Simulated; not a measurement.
## Two runs on ZrSe₃

System: ZrSe₃ (P2₁/m, 8 atoms in the cell).
Method of run 1: DFT with r2SCAN, PAW plane waves, no spin polarisation.

The structure derives from an entry of the Crystallography Open Database. Text and figures count atoms from 1; the logs count them from 0 in places.

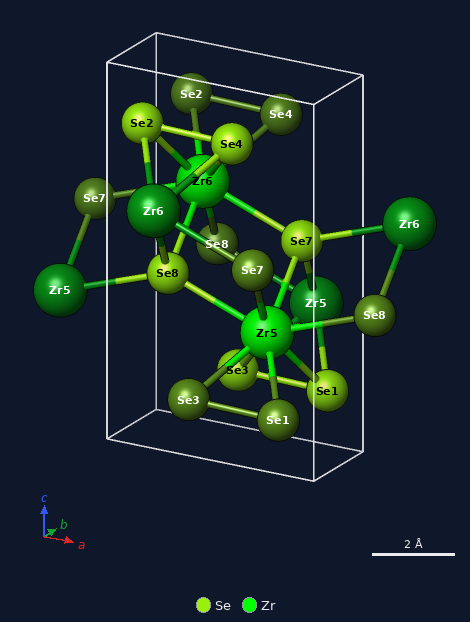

The structure (ball-and-stick view of the cell of the calculation, seen slightly off an axis; neighbours outside the cell are drawn fainter; atoms are numbered from 1 in the order of the input).

### Input, run 1
```yaml
crystal:
  lattice:
    - [5.41443, 0.0, 0.0]
    - [0.0, 3.773087, 0.0]
    - [-1.23448, 0.0, 9.376821]
  atoms:
    - { symbol: Se, position: [0.888, 0.75, 0.169] }
    - { symbol: Se, position: [0.112, 0.25, 0.831] }
    - { symbol: Se, position: [0.455, 0.75, 0.175] }
    - { symbol: Se, position: [0.545, 0.25, 0.825] }
    - { symbol: Zr, position: [0.715, 0.25, 0.343] }
    - { symbol: Zr, position: [0.285, 0.75, 0.657] }
    - { symbol: Se, position: [0.764, 0.75, 0.553] }
    - { symbol: Se, position: [0.236, 0.25, 0.447] }
  symmetry: { tolerance: 0.0003 }
kpoints:
  mp_grid: { grid: [4, 5, 2], shift: [0, 0, 0] }
magnetization:
  spin_polarized: false
scf:
  occupations: { method: fermi_dirac, width: 0.0872 }
hamiltonian:
  pseudopotentials: { kind: paw }
  xc: r2scan
basis:
  ecutwfc: 500
output:
  forces: true
  stress: true
  eigenvalues: true
```

Command:
```bash
dft run input.yaml --threads 1 --pin off --max-ram 2560MiB --backend cpu --events-out ev --progress --plain --runs-dir out
```

Hardware: 1 thread of AMD EPYC (Zen 3), 64 GiB of memory available, shared host.

### Output, shortened to warnings, some set-up lines, iterations and results (run 1)
```
Basis set: ecut = 500 eV, 4829 PW (Γ), exchange–correlation on 160×120×288 points (64 copies of the dense FFT grid, shifted against one another)
Symmetry: 4 space group operations
k-points: 18 of 40
Initial density: superposition of atomic densities (neutral atoms: chi_scale 0, normalization atom), corrected by the library's trained network
[...]
SCF iter   1: F=—  HF=-41268.552564 eV  |F-HF|=—  |Δ(HF+E_count)|=         —  Δρ=9.51e-3  dr2=3.53e-1  dr2_τ=5.00e-2  ethr=1.77e-3  ⟨swp⟩=5.6  Hψ=4395  notcnv=0  defer=9
SCF iter   2: F=—  HF=-41268.626417 eV  |F-HF|=—  |Δ(HF+E_count)|=   7.39e-2  Δρ=3.82e-3  dr2=2.54e-2  dr2_τ=7.31e-3  ethr=2.94e-4  ⟨swp⟩=2.2  Hψ=1999  notcnv=0  defer=70
SCF iter   3: F=—  HF=-41268.632590 eV  |F-HF|=—  |Δ(HF+E_count)|=   6.17e-3  Δρ=1.85e-3  dr2=4.31e-3  dr2_τ=2.04e-4  ethr=2.12e-5  ⟨swp⟩=2.0  Hψ=2306  notcnv=0  defer=52
SCF iter   4: F=—  HF=-41268.634887 eV  |F-HF|=—  |Δ(HF+E_count)|=   2.30e-3  Δρ=4.64e-4  dr2=2.78e-4  dr2_τ=2.20e-5  ethr=3.59e-6  ⟨swp⟩=2.0  Hψ=1622  notcnv=0  defer=52
SCF iter   5: F=—  HF=-41268.635072 eV  |F-HF|=—  |Δ(HF+E_count)|=   1.85e-4  Δρ=1.13e-4  dr2=2.50e-5  dr2_τ=9.10e-7  ethr=2.32e-7  ⟨swp⟩=2.0  Hψ=2306  notcnv=0  defer=52
SCF iter   6: F=—  HF=-41268.635175 eV  |F-HF|=—  |Δ(HF+E_count)|=   1.02e-4  Δρ=3.65e-5  dr2=2.47e-6  dr2_τ=9.81e-8  ethr=2.09e-8  ⟨swp⟩=2.0  Hψ=2270  notcnv=0  defer=52
SCF iter   7: F=—  HF=-41268.635176 eV  |F-HF|=—  |Δ(HF+E_count)|=   1.89e-6  Δρ=1.19e-5  dr2=5.34e-7  dr2_τ=2.20e-8  ethr=2.06e-9  ⟨swp⟩=2.0  Hψ=2270  notcnv=0  defer=52
SCF iter   8: F=-41268.635176 eV  HF=-41268.635176 eV  |F-HF|=2.09e-8  |Δ(HF+E_count)|=   7.53e-8  Δρ=4.79e-6  dr2=5.28e-8  dr2_τ=1.83e-9  ethr=8.33e-11  ⟨swp⟩=8.0  Hψ=5427  …
SCF 1 converged in 8 iterations: F = -41268.635176 eV  dr2 = 5.28e-8
SCF converged after 8 iterations
Free energy (F): -41268.635176 eV
Harris-Foulkes:  -41268.635176 eV  (|F-HF|=2.09e-8)
Internal energy: -41268.630030 eV  (E = F + TS)
E sigma→0 (E₀):  -41268.632603 eV
Entropy (-TS):   -0.005147 eV (-0.643 meV/atom)
Fermi energy:    9.482851 eV
--- Per-component energies (eV) ---
  E_band       = -2568.758818
  E_kinetic    = 1380.087419
  E_local      = -16480.750432  (includes V_loc(G=0)·N_el)
  E_nonlocal   = -3415.367257
  E_hartree    = 7935.775008
  E_xc         = -905.167875
  E_vxc        = -1061.033232  (∫ρ·V_xc dr)
  E_paw        = -17490.707773  (= ΣΔE_a)
  E_vpaw       = 1081.257314  (= ΣTr[D̂ρ^β])
  E_aug_tail   = -0.001230  (compensation charges beyond the density's cutoff)
  E_vtau       = 55.496481  (kinetic-family band-sum trace: ∫τ·v_τ [+ j·A + Jᵃ·Aᵃ] dr)
  E_ewald      = -12281.579784
  E_core_change = -10.918105  (= ΣΔE_core)
  E_smearing   = -0.005147  (= −TS)
  E_closure    = 0.000000  (closes the sum)
  Σ components = -41268.635176   (vs F -41268.635176, Δ=0.00e0)
--- Forces (eV/Å), atoms counted from 1 ---
  atom   1  Se    -0.06790596     0.00000000    -0.09682823
  atom   2  Se     0.06790596    -0.00000000     0.09682823
  atom   3  Se     0.07466927     0.00000000    -0.08489389
  atom   4  Se    -0.07466927    -0.00000000     0.08489389
  atom   5  Zr    -0.04119864    -0.00000000     0.04809601
  atom   6  Zr     0.04119864     0.00000000    -0.04809601
  atom   7  Se    -0.08201552    -0.00000000     0.11290967
  atom   8  Se     0.08201552     0.00000000    -0.11290967
  max |Σ_I F_I| component: 1.39e-17 eV/Å
--- Stress (GPa, compression-positive) ---
        1.693140      -0.000000      -0.002031
       -0.000000       1.434263      -0.000000
       -0.002031      -0.000000       1.970974
  P = ⅓ Tr σ = 1.6995 GPa (16.995 kbar)
```

Run 2 used a changed input.

### The two runs side by side

| quantity | run 1 | run 2 |
| --- | --- | --- |
| outcome | converged | converged |
| free energy per atom (eV) | −5158.5794 | −5158.7470 |
| energy per atom, smearing taken to zero (eV) | −5158.5791 | −5158.7467 |
| pressure (GPa) | 1.70 | 0.70 |
| largest force (eV/Å) | 0.140 | 0.137 |
| SCF iterations | 8 | 8 |
| irreducible k-points | 18 | 18 |
| plane waves at Γ | 4829 | 4829 |
| wall time (shared host) | 36 s | 30 s |

What was changed in the input?

The change (lines with − go, lines with + come):
```diff
+  dispersion: d3bjatm
```

The total energies belong to different models, so their difference says nothing on which is more stable or more accurate. The pressure goes from 1.70 to 0.70 GPa. The dispersion correction adds attraction between all atoms, which pulls the cell inwards and lowers the pressure. The number of SCF iterations is the same.

### Output, shortened to warnings, some set-up lines, iterations and results (run 2)
```
Basis set: ecut = 500 eV, 4829 PW (Γ), exchange–correlation on 160×120×288 points (64 copies of the dense FFT grid, shifted against one another)
Symmetry: 4 space group operations
k-points: 18 of 40
Initial density: superposition of atomic densities (neutral atoms: chi_scale 0, normalization atom), corrected by the library's trained network
[...]
SCF iter   1: F=—  HF=-41269.893354 eV  |F-HF|=—  |Δ(HF+E_count)|=         —  Δρ=9.51e-3  dr2=3.53e-1  dr2_τ=5.00e-2  ethr=1.77e-3  ⟨swp⟩=5.6  Hψ=4395  notcnv=0  defer=9
SCF iter   2: F=—  HF=-41269.967207 eV  |F-HF|=—  |Δ(HF+E_count)|=   7.39e-2  Δρ=3.82e-3  dr2=2.54e-2  dr2_τ=7.31e-3  ethr=2.94e-4  ⟨swp⟩=2.2  Hψ=1999  notcnv=0  defer=70
SCF iter   3: F=—  HF=-41269.973381 eV  |F-HF|=—  |Δ(HF+E_count)|=   6.17e-3  Δρ=1.85e-3  dr2=4.31e-3  dr2_τ=2.04e-4  ethr=2.12e-5  ⟨swp⟩=2.0  Hψ=2306  notcnv=0  defer=52
SCF iter   4: F=—  HF=-41269.975678 eV  |F-HF|=—  |Δ(HF+E_count)|=   2.30e-3  Δρ=4.64e-4  dr2=2.78e-4  dr2_τ=2.20e-5  ethr=3.59e-6  ⟨swp⟩=2.0  Hψ=1622  notcnv=0  defer=52
SCF iter   5: F=—  HF=-41269.975863 eV  |F-HF|=—  |Δ(HF+E_count)|=   1.85e-4  Δρ=1.13e-4  dr2=2.50e-5  dr2_τ=9.10e-7  ethr=2.32e-7  ⟨swp⟩=2.0  Hψ=2306  notcnv=0  defer=52
SCF iter   6: F=—  HF=-41269.975965 eV  |F-HF|=—  |Δ(HF+E_count)|=   1.02e-4  Δρ=3.65e-5  dr2=2.47e-6  dr2_τ=9.81e-8  ethr=2.09e-8  ⟨swp⟩=2.0  Hψ=2270  notcnv=0  defer=52
SCF iter   7: F=—  HF=-41269.975967 eV  |F-HF|=—  |Δ(HF+E_count)|=   1.89e-6  Δρ=1.19e-5  dr2=5.34e-7  dr2_τ=2.20e-8  ethr=2.06e-9  ⟨swp⟩=2.0  Hψ=2270  notcnv=0  defer=52
SCF iter   8: F=-41269.975967 eV  HF=-41269.975967 eV  |F-HF|=2.09e-8  |Δ(HF+E_count)|=   7.53e-8  Δρ=4.79e-6  dr2=5.28e-8  dr2_τ=1.83e-9  ethr=8.33e-11  ⟨swp⟩=8.0  Hψ=5427  …
SCF 1 converged in 8 iterations: F = -41269.975967 eV  dr2 = 5.28e-8
SCF converged after 8 iterations
Free energy (F): -41269.975967 eV
Harris-Foulkes:  -41269.975967 eV  (|F-HF|=2.09e-8)
Internal energy: -41269.970820 eV  (E = F + TS)
E sigma→0 (E₀):  -41269.973394 eV
Entropy (-TS):   -0.005147 eV (-0.643 meV/atom)
Fermi energy:    9.482851 eV
--- Per-component energies (eV) ---
  E_band       = -2568.758818
  E_kinetic    = 1380.087419
  E_local      = -16480.750432  (includes V_loc(G=0)·N_el)
  E_nonlocal   = -3415.367257
  E_hartree    = 7935.775008
  E_xc         = -905.167875
  E_vxc        = -1061.033232  (∫ρ·V_xc dr)
  E_paw        = -17490.707773  (= ΣΔE_a)
  E_vpaw       = 1081.257314  (= ΣTr[D̂ρ^β])
  E_aug_tail   = -0.001230  (compensation charges beyond the density's cutoff)
  E_vtau       = 55.496481  (kinetic-family band-sum trace: ∫τ·v_τ [+ j·A + Jᵃ·Aᵃ] dr)
  E_ewald      = -12281.579784
  E_disp       = -1.340791  (pairwise vdW)
  E_core_change = -10.918105  (= ΣΔE_core)
  E_smearing   = -0.005147  (= −TS)
  E_closure    = 0.000000  (closes the sum)
  Σ components = -41269.975967   (vs F -41269.975967, Δ=0.00e0)
--- Forces (eV/Å), atoms counted from 1 ---
  atom   1  Se    -0.06741712     0.00000000    -0.09425127
  atom   2  Se     0.06741712    -0.00000000     0.09425127
  atom   3  Se     0.07511493     0.00000000    -0.07944406
  atom   4  Se    -0.07511493    -0.00000000     0.07944406
  atom   5  Zr    -0.04099607    -0.00000000     0.04959069
  atom   6  Zr     0.04099607     0.00000000    -0.04959069
  atom   7  Se    -0.08215880    -0.00000000     0.11003845
  atom   8  Se     0.08215880     0.00000000    -0.11003845
  max |Σ_I F_I| component: 2.78e-17 eV/Å
--- Stress (GPa, compression-positive) ---
        0.670065      -0.000000       0.002735
       -0.000000       0.435852      -0.000000
        0.002734      -0.000000       0.991676
  P = ⅓ Tr σ = 0.6992 GPa (6.992 kbar)
```
